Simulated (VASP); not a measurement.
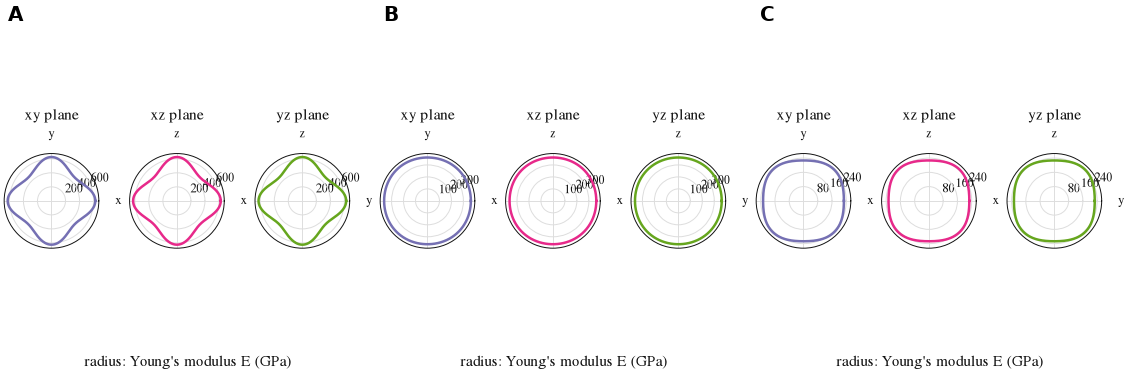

Each panel shows the Young's modulus as a function of direction in the xy, xz and yz planes for one of these solids: NbC, Fm-3m (No. 225), 11.3 Å³/atom; Ta, Im-3m (No. 229), 18.4 Å³/atom; W, Im-3m (No. 229), 16.1 Å³/atom.

Calculation (VASP 6.6.1): plane-wave DFT, no spin polarisation; elastic constants in Voigt order on the axes of the given cell. Level: PBE.

Question: Which panel belongs to which solid?

Answer: A is NbC (E along x, y, z: 625, 625, 625 GPa); B is W (E along x, y, z: 362, 362, 362 GPa); C is Ta (E along x, y, z: 227, 227, 227 GPa).

Time and hardware: 3 timed runs behind this (PBE single point) took 86 s to 37 min of wall time each, on one MPI rank of AMD EPYC 7R13 (Zen 3) or Intel Xeon 6975P-C (Granite Rapids). The hosts were shared, so the times are rough.
